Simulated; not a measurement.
# Run report: WS2, geometry relaxation (part 2 of 2)

The same run, continued: WS2 (slab, 12 atoms in the cell); DFT PBE+D3(BJ), scalar-relativistic, plane waves, PAW, no spin polarisation; cutoff 420 eV, 3×3×1 k-mesh, Gaussian smearing of 0.05 eV. The structure derives from an entry of the Crystallography Open Database. The input holds or restrains some coordinates. It belongs to a series of runs on one base structure; here: clean slab, lower planes held.

Geometry of the input (Å; fractional positions):
```
6.3144  0.0000  0.0000
-3.1572  5.4684  0.0000
0.0000  0.0000  19.1453
S  0.6667  0.3333  0.4179
S  0.6667  0.8333  0.4179
S  0.1667  0.3333  0.4179
S  0.1667  0.8333  0.4179
W  0.3333  0.1667  0.5000
W  0.3333  0.6667  0.5000
W  0.8333  0.1667  0.5000
W  0.8333  0.6667  0.5000
S  0.6667  0.3333  0.5821
S  0.6667  0.8333  0.5821
S  0.1667  0.3333  0.5821
S  0.1667  0.8333  0.5821
```

```
SCF converged after 6 iterations
Free energy (F): -48769.429857 eV
Harris-Foulkes:  -48769.429857 eV  (|F-HF|=1.08e-8)
Internal energy: -48769.429857 eV  (E = F + TS)
E sigma→0 (E₀):  -48769.429857 eV
Fermi energy:    0.687626 eV
Dipole field:    D = -0.000022 V/Å  (p = -0.000082 e·Å, saw-weighted, corrected)
Work function:   Φ+ = 4.7152 eV   Φ− = 4.7148 eV
Levels:          The Fermi level and band energies are counted from a zero that moves with the ramp; work functions are not
--- Per-component energies (eV) ---
  E_band       = -1925.986120
  E_kinetic    = 2665.567649
  E_local      = -59938.865448  (includes V_loc(G=0)·N_el)
  E_nonlocal   = 229.183323
  E_hartree    = 28659.249550
  E_xc         = -1848.606205
  E_vxc        = -1659.999778  (∫ρ·V_xc dr)
  E_paw        = -39052.536119  (= ΣΔE_a)
  E_vpaw       = -540.396103  (= ΣTr[D̂ρ^β])
  E_aug_tail   = -0.000245  (compensation charges beyond the density's cutoff)
  E_efield     = 0.000000  (sawtooth field / dipole correction)
  E_vefield    = 0.000010  (∫n·V_field dr)
  E_ewald      = 20520.307799
  E_disp       = -3.730161  (pairwise vdW)
  E_smearing   = -0.000000  (= −TS)
  E_closure    = 0.000000  (closes the sum)
  Σ components = -48769.429857   (vs F -48769.429857, Δ=0.00e0)
--- Forces (eV/Å), atoms counted from 1 ---
  atom   1  S      0.00000000     0.00000000     0.00007376
  atom   2  S      0.00000000     0.00000000     0.00007376
  atom   3  S      0.00000000     0.00000000     0.00007376
  atom   4  S     -0.00000000     0.00000000     0.00007376
  atom   5  W      0.00000000     0.00000000    -0.00026210
  atom   6  W     -0.00000000     0.00000000    -0.00026210
  atom   7  W      0.00000000     0.00000000    -0.00026210
  atom   8  W      0.00000000     0.00000000    -0.00026210
  atom   9  S      0.00000000     0.00000000     0.00020586
  atom  10  S      0.00000000     0.00000000     0.00020586
  atom  11  S     -0.00000000     0.00000000     0.00020586
  atom  12  S     -0.00000000     0.00000000     0.00020586
  max |Σ_I F_I| component: 7.01e-5 eV/Å
--- Band table (eV) ---
  k-point 0: bands = ["-74.2049", "-74.1860", "-74.1860", "-74.1860", "-38.6805", "-38.6805", "-38.6805", "-38.5037", "-38.4363", "-38.4363", "-38.4363", "-38.4052", "-38.4052", "-38.4052", "-38.3199", "-38.3199", "-15.1151", "-13.4833", "-12.9177", "-12.9177", "-12.9177", "-12.6966", "-12.6966", "-12.6966", "-6.8284", "-6.8284", "-6.8284", "-6.7070", "-5.5016", "-5.5016", "-5.5016", "-4.7375", "-4.7375", "-4.7375", "-3.6752", "-3.6752", "-3.6752", "-3.0869", "-3.0869", "-2.4819", "-2.4781", "-2.4781", "-2.4781", "-1.8391", "-1.8391", "-1.4853", "-1.4853", "-1.4853", "-1.2290", "-1.2290", "-1.2290", "-0.4217", "2.6661", "2.6661", "2.6842", "2.6842", "2.6842", "2.7955", "2.7955", "3.0948", "3.0948", "3.0948", "3.7695", "3.7695"]
  k-point 1: bands = ["-74.2002", "-74.1908", "-74.1860", "-74.1860", "-38.6355", "-38.6355", "-38.5924", "-38.4869", "-38.4533", "-38.4519", "-38.4519", "-38.4364", "-38.4364", "-38.4122", "-38.3840", "-38.3414", "-14.6619", "-13.5953", "-13.3137", "-12.9429", "-12.9429", "-12.9252", "-12.6771", "-12.6771", "-6.2807", "-6.2807", "-6.1851", "-6.0937", "-5.5693", "-5.5693", "-4.8437", "-4.7951", "-4.5601", "-4.5601", "-4.0969", "-3.8154", "-3.8154", "-3.4883", "-3.3300", "-3.0744", "-3.0744", "-2.6529", "-2.4555", "-2.3117", "-2.3117", "-2.2569", "-1.8195", "-1.7038", "-1.5233", "-0.8864", "-0.8864", "-0.7091", "2.0609", "2.3002", "2.3043", "2.3043", "2.3449", "2.4681", "2.5739", "3.1143", "3.1143", "3.3757", "3.3869", "3.3869"]
  k-point 2: bands = ["-74.1931", "-74.1931", "-74.1931", "-74.1837", "-38.5894", "-38.5544", "-38.5308", "-38.5308", "-38.5308", "-38.4617", "-38.4617", "-38.4617", "-38.4279", "-38.3908", "-38.3908", "-38.3908", "-13.8918", "-13.8918", "-13.8918", "-13.0261", "-13.0261", "-13.0261", "-12.5876", "-12.5208", "-6.1089", "-5.6841", "-5.6302", "-5.6302", "-5.6302", "-4.8947", "-4.8947", "-4.8947", "-4.8102", "-4.2696", "-4.2696", "-4.2696", "-4.1747", "-3.7563", "-3.7563", "-3.7563", "-3.5721", "-2.7146", "-2.5247", "-2.5247", "-2.5247", "-1.6638", "-1.6638", "-1.6638", "-1.1576", "-1.1576", "-1.1576", "-0.2770", "1.6522", "1.7136", "1.7136", "1.7136", "2.5584", "2.5584", "2.5584", "2.7449", "2.7449", "2.7449", "3.0074", "3.7955"]
--- Relaxed structure (3 steps of the walk, 3 accepted, 0 SCFs on fresh bases) ---
  F+E_penalty+E_count = -48769.42985673 eV   max|allowed force component| = 2.621e-4 eV/Å
  atoms:
    - { symbol: S, position: [0.6666666666666666, 0.33333333333333337, 0.41785785249999996] }
    - { symbol: S, position: [0.6666666666666666, 0.8333333333333335, 0.41785785249999996] }
    - { symbol: S, position: [0.16666666666666666, 0.33333333333333337, 0.41785785249999996] }
    - { symbol: S, position: [0.16666666666666669, 0.8333333333333335, 0.41785785249999996] }
    - { symbol: W, position: [0.33333333333333337, 0.16666666666666666, 0.5002300083693062] }
    - { symbol: W, position: [0.33333333333333337, 0.6666666666666666, 0.5002300083693062] }
    - { symbol: W, position: [0.8333333333333333, 0.16666666666666666, 0.5002300083693062] }
    - { symbol: W, position: [0.8333333333333333, 0.6666666666666666, 0.5002300083693062] }
    - { symbol: S, position: [0.6666666666666666, 0.33333333333333337, 0.5826013219800692] }
    - { symbol: S, position: [0.6666666666666666, 0.8333333333333335, 0.5826013219800692] }
    - { symbol: S, position: [0.16666666666666666, 0.33333333333333337, 0.5826013219800692] }
    - { symbol: S, position: [0.16666666666666669, 0.8333333333333335, 0.5826013219800692] }
```

**Trajectory as extended XYZ (Å, eV, eV/Å), 3 frames, from step=1 to step=3**
```
12
Lattice="6.3144 0.0000 0.0000 -3.1572 5.4684 0.0000 0.0000 0.0000 19.1453" Properties=species:S:1:pos:R:3:forces:R:3 step=1 energy=-48769.42828
S     3.1572    1.8228    8.0000    0.0000   0.0000  -0.0783
S     1.5786    4.5570    8.0000    0.0000   0.0000  -0.0783
S     0.0000    1.8228    8.0000    0.0000   0.0000  -0.0783
S    -1.5786    4.5570    8.0000    0.0000   0.0000  -0.0783
W     1.5786    0.9114    9.5732    0.0000   0.0000  -0.0204
W     0.0000    3.6456    9.5732    0.0000   0.0000  -0.0204
W     4.7358    0.9114    9.5732    0.0000   0.0000  -0.0204
W     3.1572    3.6456    9.5732    0.0000   0.0000  -0.0204
S     3.1572    1.8228   11.1453    0.0000   0.0000   0.0984
S     1.5786    4.5570   11.1453    0.0000   0.0000   0.0984
S     0.0000    1.8228   11.1453    0.0000   0.0000   0.0984
S    -1.5786    4.5570   11.1453    0.0000   0.0000   0.0984
12
Lattice="6.3144 0.0000 0.0000 -3.1572 5.4684 0.0000 0.0000 0.0000 19.1453" Properties=species:S:1:pos:R:3:forces:R:3 step=2 energy=-48769.42945
S     3.1572    1.8228    8.0000    0.0000   0.0000   0.0412
S     1.5786    4.5570    8.0000    0.0000   0.0000   0.0412
S     0.0000    1.8228    8.0000    0.0000   0.0000   0.0412
S    -1.5786    4.5570    8.0000    0.0000   0.0000   0.0412
W     1.5786    0.9114    9.5791    0.0000   0.0000   0.0068
W     0.0000    3.6456    9.5791    0.0000   0.0000   0.0068
W     4.7358    0.9114    9.5791    0.0000   0.0000   0.0068
W     3.1572    3.6456    9.5791    0.0000   0.0000   0.0068
S     3.1572    1.8228   11.1586    0.0000   0.0000  -0.0481
S     1.5786    4.5570   11.1586    0.0000   0.0000  -0.0481
S     0.0000    1.8228   11.1586    0.0000   0.0000  -0.0481
S    -1.5786    4.5570   11.1586    0.0000   0.0000  -0.0481
12
Lattice="6.3144 0.0000 0.0000 -3.1572 5.4684 0.0000 0.0000 0.0000 19.1453" Properties=species:S:1:pos:R:3:forces:R:3 step=3 energy=-48769.42986
S     3.1572    1.8228    8.0000    0.0000   0.0000   0.0001
S     1.5786    4.5570    8.0000    0.0000   0.0000   0.0001
S     0.0000    1.8228    8.0000    0.0000   0.0000   0.0001
S    -1.5786    4.5570    8.0000    0.0000   0.0000   0.0001
W     1.5786    0.9114    9.5770    0.0000   0.0000  -0.0003
W     0.0000    3.6456    9.5770    0.0000   0.0000  -0.0003
W     4.7358    0.9114    9.5770    0.0000   0.0000  -0.0003
W     3.1572    3.6456    9.5770    0.0000   0.0000  -0.0003
S     3.1572    1.8228   11.1541    0.0000   0.0000   0.0002
S     1.5786    4.5570   11.1541    0.0000   0.0000   0.0002
S     0.0000    1.8228   11.1541    0.0000   0.0000   0.0002
S    -1.5786    4.5570   11.1541    0.0000   0.0000   0.0002
```

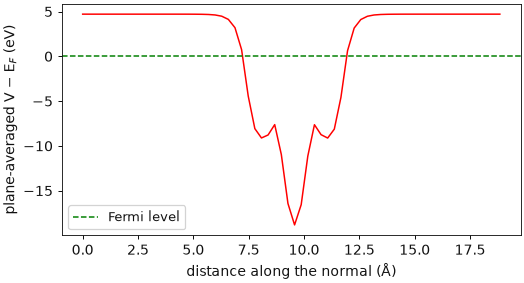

Fig. 1: Plane average of the electrostatic potential energy of an electron across the cell, from the Fermi level. The vacuum level lies 4.72 eV above the Fermi level.

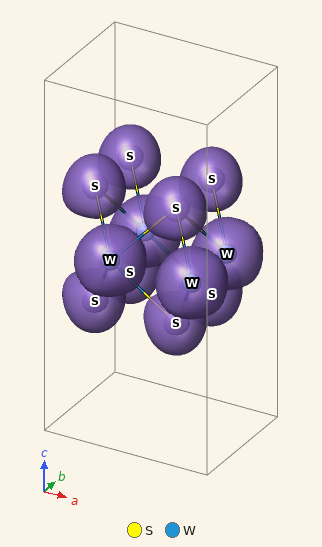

Fig. 2: Isosurface of the valence pseudo-density at 0.8 e/Å³ (purple), seen slightly off an axis. Sticks mark near contacts. At this value the density breaks into separate islands; it holds about 55 % of the electrons treated as valence (semicore included). It is pinched off along the W–S (2.41 Å) contacts. On the grid the lowest density along these lines, outside the cores, is 0.63 e/Å³ (W–S, 2.41 Å). The fields are those of the smooth PAW valence density.

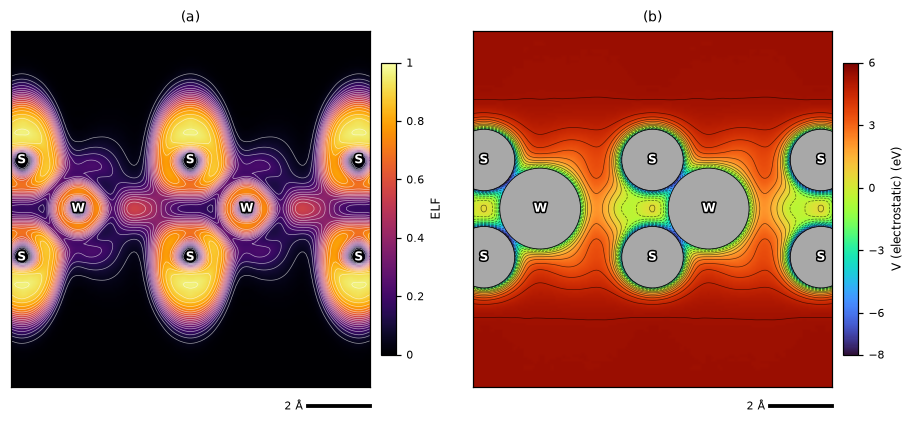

Fig. 3: (a) ELF; (b) electrostatic potential energy of an electron on the (110) plane of the calculation cell, a cut from vacuum to vacuum. Grey discs, where drawn, cover atomic cores. The section cuts through S and W sites. W–S (2.41 Å): the ELF is about 0.50 at the midpoint. The strong features right at W lie inside the PAW spheres (semicore, d or f shells) and say nothing about bonding.

**Summary**

```csv
quantity,value
outcome,converged under the restraints of the input
electrons treated,104
free energy,−48769.4299 eV
"vacuum level above the Fermi level, top face",4.72 eV
"vacuum level above the Fermi level, bottom face",4.71 eV
Fermi energy,0.688 eV
gap on the k-point mesh,1.93 eV
final volume,661.08 Å³
vacuum level above the Fermi level (upper face),4.72 eV
"largest force (length of the vector) at the end, held atoms and coordinates included",under 0.001 eV/Å
wall time,5.8 s (CPU time 19 s)
peak memory,1 GiB
```

**Notes**

Spin–orbit coupling is left out, which matters for W.

Hardware: 2 threads of Arm Neoverse V1. The host was shared with other jobs. The program was a development build.
